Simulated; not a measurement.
# From Cu to Tl

System: Cu (8 atoms in the cell).
Method of the first run: DFT PBEsol, scalar-relativistic, plane waves, PAW, no spin polarisation.
System of the second run: Tl (8 atoms in the cell).

On the first run: The structure derives from a Materials Project entry. On the second run: The structure derives from a Materials Project entry. It belongs to a series of runs on one base structure; here: 8 of 8 Cu sites taken by Tl, cell and atoms relaxed. Text and figures count atoms from 1; the logs count them from 0 in places.

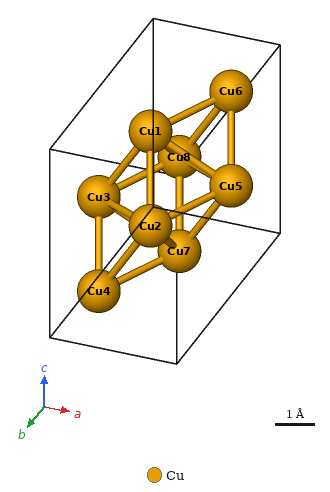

The structure as given in the input (ball-and-stick view of the cell of the calculation, seen at an oblique angle; atoms are numbered from 1 in the order of the input). Near neighbours in the crystal (not all of them lie inside the picture): Cu has 12 Cu at 2.52 Å.

### Input, the first run
```yaml
crystal:
  lattice:
    - [0.0, 0.0, 4.1165232699]
    - [2.520591027, 4.3657917238, 0.0]
    - [-5.041182054, 0.0, 0.0]
  atoms:
    - { symbol: Cu, position: [0.25, 0.3333333333, 0.6666666667] }
    - { symbol: Cu, position: [0.25, 0.3333333333, 0.1666666667] }
    - { symbol: Cu, position: [0.25, 0.8333333333, 0.6666666667] }
    - { symbol: Cu, position: [0.25, 0.8333333333, 0.1666666667] }
    - { symbol: Cu, position: [0.75, 0.1666666667, 0.3333333333] }
    - { symbol: Cu, position: [0.75, 0.1666666667, 0.8333333333] }
    - { symbol: Cu, position: [0.75, 0.6666666667, 0.3333333333] }
    - { symbol: Cu, position: [0.75, 0.6666666667, 0.8333333333] }
basis:
  ecutwfc: 420
kpoints:
  mp_grid: { grid: [8, 6, 6] }
hamiltonian:
  xc: pbesol
scf:
  occupations: { method: gaussian, width: 0.1 }
output:
  forces: true
  stress: true
  eigenvalues: true
relax:
  adjacent_minimum: "off"
  f_tol: 0.015
  max_steps: 60
  cell: { stress_tol: 0.15 }
```

Launched with:
```bash
dft run input.yaml --threads 1 --pin off --max-ram 2560MiB --backend cpu --events-out ev --progress --plain --runs-dir out
```

Hardware: 1 thread of Arm Neoverse V2, 24 GiB of memory available, shared host.

### Output, shortened to warnings, some set-up lines, iterations and results (the first run)
```
Basis set: ecut = 420 eV, 1771 PW (Γ), exchange–correlation on 60×72×72 points (8 copies of the dense FFT grid, shifted against one another)
Symmetry: 96 space group operations
k-points: 35 of 288
Initial density: superposition of atomic densities (neutral atoms: chi_scale 0, normalization atom), corrected by the library's trained network
[...]
SCF iter   1: F=—  HF=-52710.125256 eV  |F-HF|=—  |Δ(HF+E_count)|=         —  Δρ=2.20e-2  dr2=2.27e-1  ethr=1.77e-3  ⟨swp⟩=4.9  Hψ=10001  notcnv=0  defer=142
SCF iter   2: F=—  HF=-52710.076485 eV  |F-HF|=—  |Δ(HF+E_count)|=   4.88e-2  Δρ=2.69e-3  dr2=4.06e-3  ethr=1.50e-4  ⟨swp⟩=2.0  Hψ=5254  notcnv=0  defer=332
SCF iter   3: F=—  HF=-52710.074445 eV  |F-HF|=—  |Δ(HF+E_count)|=   2.04e-3  Δρ=2.51e-3  dr2=3.68e-3  ethr=2.67e-6  ⟨swp⟩=2.5  Hψ=5347  notcnv=0  defer=332
SCF iter   4: F=—  HF=-52710.073123 eV  |F-HF|=—  |Δ(HF+E_count)|=   1.32e-3  Δρ=2.56e-4  dr2=1.96e-5  ethr=2.42e-6  ⟨swp⟩=2.2  Hψ=3938  notcnv=0  defer=332
SCF iter   5: F=—  HF=-52710.073222 eV  |F-HF|=—  |Δ(HF+E_count)|=   9.92e-5  Δρ=6.14e-5  dr2=2.17e-6  ethr=1.29e-8  ⟨swp⟩=2.0  Hψ=5552  notcnv=0  defer=332
[... 6 lines ...]
SCF iter   4: F=—  HF=-52710.073213 eV  |F-HF|=—  |Δ(HF+E_count)|=   2.86e-9  Δρ=9.25e-7  dr2=4.18e-10  ethr=5.73e-12  ⟨swp⟩=2.0  Hψ=4722  notcnv=0
SCF iter   5: F=-52710.073213 eV  HF=-52710.073213 eV  |F-HF|=3.64e-11  |Δ(HF+E_count)|=  5.82e-11  Δρ=3.13e-7  dr2=6.86e-11  ethr=1.00e-12  ⟨swp⟩=1.0  Hψ=3220  notcnv=0
SCF iter   6: F=-52710.073213 eV  HF=-52710.073213 eV  |F-HF|=7.28e-12  |Δ(HF+E_count)|=  1.46e-11  Δρ=9.60e-8  dr2=6.69e-12  ethr=1.00e-12  ⟨swp⟩=2.3  Hψ=9111  notcnv=0
SCF 2 converged in 6 iterations: F = -52710.073213 eV  dr2 = 6.69e-12
relax step   2: F+E_penalty+E_count = -52710.07321287 eV  Δ(F+E_penalty+E_count) = -1.418e-8 eV  max|allowed force component| = 3.585e-17 eV/Å  Δτ_max = 0.0000 Å  P = +0.086 …
basis re-selected at this cell: Δ(F+E_penalty+E_count) = -1.418e-8 eV, ΔP = +0.000 GPa vs the last step (what re-selecting the basis moved, of the pressure what is left beyond the Pulay correction that the steps carried, after the strain that the cell walked since its last selection, with what the …
SCF converged after 6 iterations
Free energy (F): -52710.073213 eV
Harris-Foulkes:  -52710.073213 eV  (|F-HF|=7.28e-12)
Internal energy: -52710.051537 eV  (E = F + TS)
E sigma→0 (E₀):  -52710.062375 eV
Entropy (-TS):   -0.021676 eV (-2.710 meV/atom)
Fermi energy:    17.400002 eV
--- Per-component energies (eV) ---
  E_band       = -2766.925418
  E_kinetic    = 2405.091650
  E_local      = -31777.284304  (includes V_loc(G=0)·N_el)
  E_nonlocal   = 3128.644031
  E_hartree    = 13995.598426
  E_xc         = -715.159392
  E_vxc        = -927.046176  (∫ρ·V_xc dr)
  E_paw        = -13006.457799  (= ΣΔE_a)
  E_vpaw       = -3587.529254  (= ΣTr[D̂ρ^β])
  E_aug_tail   = 0.001998  (compensation charges beyond the density's cutoff)
  E_ewald      = -26742.135764
  E_core_change = 1.649618  (= ΣΔE_core)
  E_smearing   = -0.021676  (= −TS)
  E_closure    = 0.000000  (closes the sum)
  Σ components = -52710.073213   (vs F -52710.073213, Δ=0.00e0)
--- Forces (eV/Å), atoms counted from 1 ---
  atom   1  Cu     0.00000000    -0.00000000     0.00000000
  atom   2  Cu    -0.00000000    -0.00000000    -0.00000000
  atom   3  Cu    -0.00000000    -0.00000000     0.00000000
  atom   4  Cu     0.00000000    -0.00000000    -0.00000000
  atom   5  Cu     0.00000000     0.00000000    -0.00000000
  atom   6  Cu    -0.00000000     0.00000000    -0.00000000
  atom   7  Cu    -0.00000000     0.00000000    -0.00000000
  atom   8  Cu     0.00000000    -0.00000000     0.00000000
  max |Σ_I F_I| component: 2.08e-17 eV/Å
--- Stress (GPa, compression-positive) ---
        0.137284       0.000000      -0.000000
        0.000000       0.137284       0.000000
        0.000000      -0.000000      -0.017491
  P = ⅓ Tr σ = 0.0857 GPa (0.857 kbar)
--- Relaxed structure (1 steps of the walk, 1 accepted, 1 SCFs on fresh bases) ---
  F+E_penalty+E_count = -52710.07321287 eV   max|allowed force component| = 3.585e-17 eV/Å   (the final SCF, on the basis selected at the relaxed cell)
  cell:  # Å, volume = 90.5995 Å³
    - [0.0, 0.0, 4.1165232699]
[...]
```

The input of the second run differs as follows (lines with − go, lines with + come):
```diff
-    - [0.0, 0.0, 4.1165232699]
-    - [2.520591027, 4.3657917238, 0.0]
-    - [-5.041182054, 0.0, 0.0]
+    - [0.0, 0.0, 5.3432077468]
+    - [3.5205270696, 6.097731754, 0.0]
+    - [-7.0410541392, 0.0, 0.0]
-    - { symbol: Cu, position: [0.25, 0.3333333333, 0.6666666667] }
-    - { symbol: Cu, position: [0.25, 0.3333333333, 0.1666666667] }
-    - { symbol: Cu, position: [0.25, 0.8333333333, 0.6666666667] }
-    - { symbol: Cu, position: [0.25, 0.8333333333, 0.1666666667] }
-    - { symbol: Cu, position: [0.75, 0.1666666667, 0.3333333333] }
-    - { symbol: Cu, position: [0.75, 0.1666666667, 0.8333333333] }
-    - { symbol: Cu, position: [0.75, 0.6666666667, 0.3333333333] }
-    - { symbol: Cu, position: [0.75, 0.6666666667, 0.8333333333] }
+    - { symbol: Tl, position: [0.25, 0.3333333333, 0.6666666667] }
+    - { symbol: Tl, position: [0.25, 0.3333333333, 0.1666666667] }
+    - { symbol: Tl, position: [0.25, 0.8333333333, 0.6666666667] }
+    - { symbol: Tl, position: [0.25, 0.8333333333, 0.1666666667] }
+    - { symbol: Tl, position: [0.75, 0.1666666667, 0.3333333333] }
+    - { symbol: Tl, position: [0.75, 0.1666666667, 0.8333333333] }
+    - { symbol: Tl, position: [0.75, 0.6666666667, 0.3333333333] }
+    - { symbol: Tl, position: [0.75, 0.6666666667, 0.8333333333] }
+  write_density: true
+  write_potential: true
+  elf: true
+  volumetric_format: npy
```

How does the second run compare with the first run?

The total energies belong to different systems, so their difference says nothing on which is more stable or more accurate. The volume per atom goes from 11.32 to 28.68 Å³. The SCF takes 9 iterations over all geometry steps against 12. On the same kind of shared host the second run took about 1.4 times as long.

### Output, shortened to warnings, some set-up lines, iterations and results (the second run)
```
Basis set: ecut = 420 eV, 4463 PW (Γ), exchange–correlation on 72×96×96 points (8 copies of the dense FFT grid, shifted against one another)
Symmetry: 96 space group operations
k-points: 35 of 288
Initial density: superposition of atomic densities (neutral atoms: chi_scale 0, normalization atom), corrected by the library's trained network
[...]
SCF iter   1: F=—  HF=-90365.424730 eV  |F-HF|=—  |Δ(HF+E_count)|=         —  Δρ=2.55e-3  dr2=1.75e-2  ethr=1.77e-3  ⟨swp⟩=6.0  Hψ=8849  notcnv=0  defer=5
SCF iter   2: F=—  HF=-90365.417203 eV  |F-HF|=—  |Δ(HF+E_count)|=   7.53e-3  Δρ=1.11e-3  dr2=3.83e-3  ethr=1.68e-5  ⟨swp⟩=2.8  Hψ=4394  notcnv=0  defer=8
SCF iter   3: F=—  HF=-90365.415790 eV  |F-HF|=—  |Δ(HF+E_count)|=   1.41e-3  Δρ=2.70e-4  dr2=1.72e-4  ethr=3.69e-6  ⟨swp⟩=2.0  Hψ=3717  notcnv=0  defer=8
SCF iter   4: F=—  HF=-90365.415777 eV  |F-HF|=—  |Δ(HF+E_count)|=   1.24e-5  Δρ=4.71e-5  dr2=4.44e-6  ethr=1.65e-7  ⟨swp⟩=2.7  Hψ=3907  notcnv=0  defer=8
SCF iter   5: F=—  HF=-90365.415949 eV  |F-HF|=—  |Δ(HF+E_count)|=   1.72e-4  Δρ=1.02e-5  dr2=2.05e-7  ethr=4.27e-9  ⟨swp⟩=2.0  Hψ=2326  notcnv=0  defer=8
SCF iter   6: F=-90365.415949 eV  HF=-90365.415949 eV  |F-HF|=3.14e-9  |Δ(HF+E_count)|=   1.11e-7  Δρ=1.87e-6  dr2=7.00e-9  ethr=9.62e-11  ⟨swp⟩=11.3  Hψ=13320  notcnv=0
SCF 1 converged in 6 iterations: F = -90365.415949 eV  dr2 = 7.00e-9
relax step   1: F+E_penalty+E_count = -90365.41594928 eV  Δ(F+E_penalty+E_count) = +0.000e0 eV  max|allowed force component| = 1.023e-17 eV/Å  Δτ_max = 0.0000 Å  P = -0.009 …
SCF iter   1: F=—  HF=-90365.415775 eV  |F-HF|=—  |Δ(HF+E_count)|=         —  Δρ=1.87e-6  dr2=6.86e-9  ethr=1.18e-8  ⟨swp⟩=3.3  Hψ=14911  notcnv=0
SCF iter   2: F=—  HF=-90365.415949 eV  |F-HF|=—  |Δ(HF+E_count)|=   1.74e-4  Δρ=1.26e-6  dr2=3.32e-9  ethr=6.60e-12  ⟨swp⟩=2.1  Hψ=4049  notcnv=0
SCF iter   3: F=-90365.415949 eV  HF=-90365.415949 eV  |F-HF|=5.82e-11  |Δ(HF+E_count)|=   1.67e-9  Δρ=3.68e-7  dr2=2.38e-10  ethr=1.00e-12  ⟨swp⟩=5.6  Hψ=11497  notcnv=0
SCF 2 converged in 3 iterations: F = -90365.415949 eV  dr2 = 2.38e-10
relax step   2: F+E_penalty+E_count = -90365.41594928 eV  Δ(F+E_penalty+E_count) = -5.821e-10 eV  max|allowed force component| = 1.149e-17 eV/Å  Δτ_max = 0.0000 Å  P = -0.009 …
basis re-selected at this cell: Δ(F+E_penalty+E_count) = -5.821e-10 eV, ΔP = -0.000 GPa vs the last step (what re-selecting the basis moved, of the pressure what is left beyond the Pulay correction that the steps carried, after the strain that the cell walked since its last selection, with what the …
SCF converged after 3 iterations
Free energy (F): -90365.415949 eV
Harris-Foulkes:  -90365.415949 eV  (|F-HF|=5.82e-11)
Internal energy: -90365.403540 eV  (E = F + TS)
E sigma→0 (E₀):  -90365.409745 eV
Entropy (-TS):   -0.012409 eV (-1.551 meV/atom)
Fermi energy:    10.202438 eV
--- Per-component energies (eV) ---
  E_band       = 45.032566
  E_kinetic    = 2668.786983
  E_local      = -7027.661418  (includes V_loc(G=0)·N_el)
  E_nonlocal   = 2553.034477
  E_hartree    = 2588.832255
  E_xc         = -1831.317387
  E_vxc        = -1139.013246  (∫ρ·V_xc dr)
  E_paw        = -80138.953493  (= ΣΔE_a)
  E_vpaw       = -2187.780405  (= ΣTr[D̂ρ^β])
  E_aug_tail   = 0.000275  (compensation charges beyond the density's cutoff)
  E_ewald      = -9178.431352
  E_core_change = 0.306120  (= ΣΔE_core)
  E_smearing   = -0.012409  (= −TS)
  E_closure    = 0.000000  (closes the sum)
  Σ components = -90365.415949   (vs F -90365.415949, Δ=0.00e0)
--- Forces (eV/Å), atoms counted from 1 ---
  atom   1  Tl     0.00000000     0.00000000     0.00000000
  atom   2  Tl     0.00000000    -0.00000000     0.00000000
  atom   3  Tl     0.00000000    -0.00000000     0.00000000
  atom   4  Tl     0.00000000    -0.00000000    -0.00000000
  atom   5  Tl    -0.00000000     0.00000000     0.00000000
  atom   6  Tl     0.00000000     0.00000000     0.00000000
  atom   7  Tl    -0.00000000    -0.00000000    -0.00000000
  atom   8  Tl     0.00000000     0.00000000     0.00000000
  max |Σ_I F_I| component: 1.73e-17 eV/Å
--- Stress (GPa, compression-positive) ---
        0.021299      -0.000000       0.000000
       -0.000000       0.021299      -0.000000
        0.000000      -0.000000      -0.068180
  P = ⅓ Tr σ = -0.0085 GPa (-0.085 kbar)
--- Relaxed structure (1 steps of the walk, 1 accepted, 1 SCFs on fresh bases) ---
  F+E_penalty+E_count = -90365.41594928 eV   max|allowed force component| = 1.149e-17 eV/Å   (the final SCF, on the basis selected at the relaxed cell)
  cell:  # Å, volume = 229.4077 Å³
    - [0.0, 0.0, 5.3432077468]
[...]
```

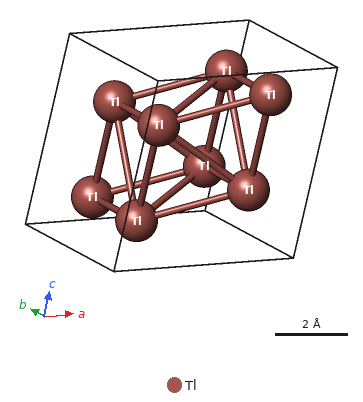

The input structure of the second run (ball-and-stick view of the cell of the calculation, seen slightly off an axis).

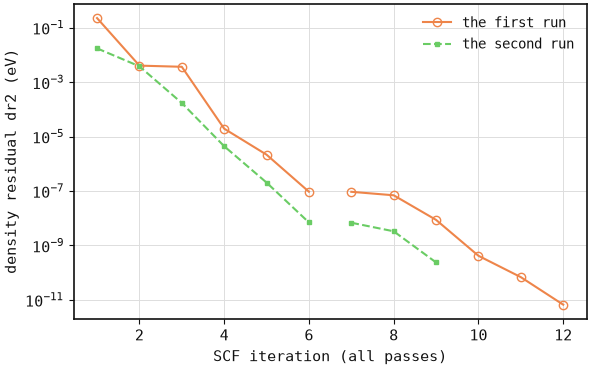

Convergence of the two runs: density residual dr2 against the SCF iteration. A break in a curve parts two SCF passes. The first run takes 12 iterations in all, and the second run takes 9.

### The two runs side by side

| quantity | the first run | the second run |
| --- | --- | --- |
| outcome | converged | converged |
| free energy per atom (eV) | −6588.7592 | −11295.6770 |
| energy per atom, smearing taken to zero (eV) | −6588.7578 | −11295.6762 |
| gap on the mesh (eV) | 0.00 | 0.00 |
| pressure (GPa) | 0.09 | −0.01 |
| volume per atom (Å³) | 11.32 | 28.68 |
| largest force (eV/Å) | 0.000 | 0.000 |
| SCF iterations | 12 | 9 |
| irreducible k-points | 35 | 35 |
| wall time (shared host) | 41 s | 58 s |

For the second run: Spin–orbit coupling is left out, which matters for Tl.
